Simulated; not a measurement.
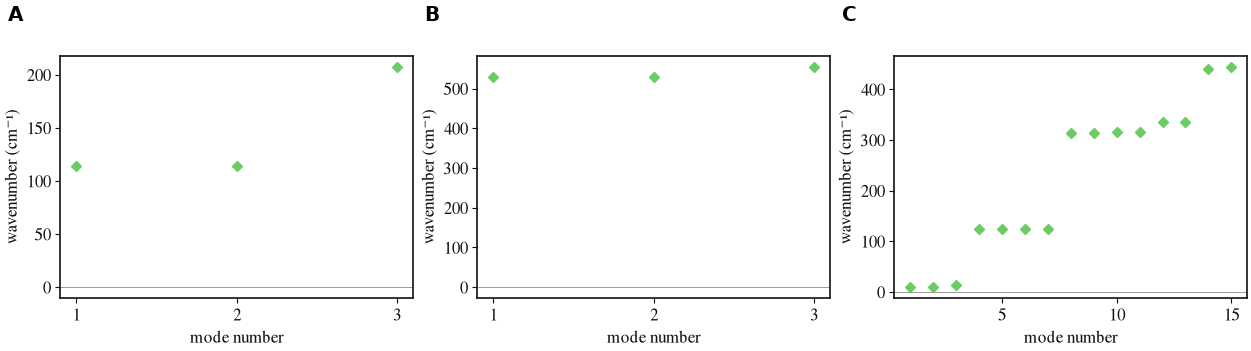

Each panel shows the zone-centre optical phonon frequencies (the three acoustic modes are left out) for one of these solids: GeS₂, P4_2/nmc (No. 137), 26.8 Å³/atom; TaN, P-6m2 (No. 187), 10.7 Å³/atom; Ti, P6_3/mmc (No. 194), 17.1 Å³/atom.

Calculation: harmonic phonon frequencies at the zone centre with atoms at rest in the given cell, without the long-range term of polar modes, the three translations left out, imaginary frequencies are negative; plane waves with PAW datasets, Γ-centred k mesh. Level: PBE, no spin polarisation.

Which panel belongs to which solid?

Answer. A is Ti (modes from 113.9 to 207.6 cm⁻¹); B is TaN (modes from 528.4 to 555.1 cm⁻¹); C is GeS₂ (modes from 9.4 to 444.8 cm⁻¹).

For GeS₂, limits of the calculation: response not fully shown to be converged on the k mesh; weakly bound, no dispersion correction.

For TaN, limits of the calculation: metal sensitive to the k mesh.

For Ti, limits of the calculation: metal sensitive to the k mesh.

Run times: 3 timed runs behind this (PBE phonon) took 58 s to 3.4 min of wall time each, on 1 to 2 threads of various Intel Xeon processors. The hosts were shared with other jobs. The program was a development build.
